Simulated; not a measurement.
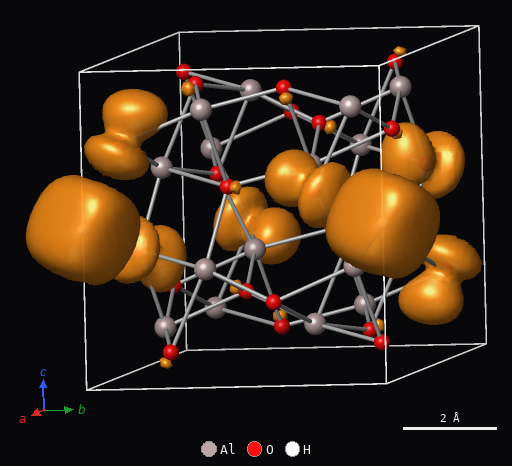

Figure. Al$_{16}$HO$_{24}$ (cell with a defect). Isosurfaces of the magnetisation density (up minus down) at +0.005 (orange) and −0.005 e/Å³ (purple), seen slightly off an axis. Sticks mark near contacts.

PAW files of the earlier set (soft_1); spin-polarised.

All numbers below come from DFT PBEsol, scalar-relativistic, plane waves, PAW.

Where is the spin, and how is it ordered?

Answer. The largest spin moments sit on H: +0.5 μB in one cell of 41 atoms, with smaller moments on other sites: O (up to +0.05 μB): with much of the spin spread outside that site. The cell of the calculation (41 atoms) carries 1.0 μB of net spin moment. Only one sign reaches the isovalue.

The PBEsol relaxation behind this (41 atoms in its input) took 3.4 min on 4 threads of Intel Xeon Platinum 8259CL (Skylake/Cascade Lake), with a peak memory of 1.6 GiB. The host was shared with other jobs. The program was a development build.
